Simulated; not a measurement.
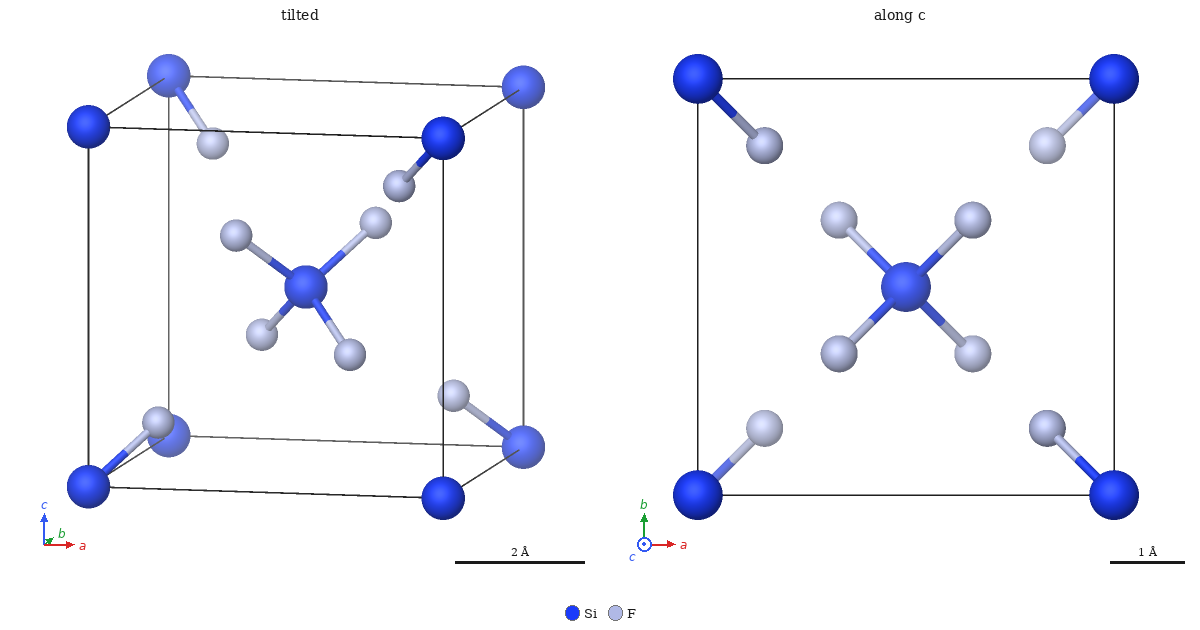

We look at a ball-and-stick model of the crystal slightly off an axis and along the c axis. Lines trace the edges of the conventional unit cell.

Cell dimensions are a = 5.65 Å, b = 5.65 Å, c = 5.65 Å, α = 90.00°, β = 90.00°, γ = 90.00°.

Question: Work out the formula from the picture.

Answer: SiF$_{4}$. The cell holds 2 Si, 8 F, counting shared atoms by their share.

Question: Give the space group.

Answer: I-43m (No. 217), with Si on 2a and F on 8c.

Question: How is F coordinated?

Answer: One Si at about 1.6 Å.

Question: Which atoms are bonded to Si?

Answer: Four F in a tetrahedral arrangement at about 1.6 Å.

Origin of the cell: a structure based on an entry of the Crystallography Open Database. Earlier steps of the study may have refined or changed the cell and positions. An electronic-structure calculation with the program was run on it.

Cost: the PBEsol single point behind this (5 atoms in its input) needed 9.5 s on one thread (processor not recorded). The program was a development build.
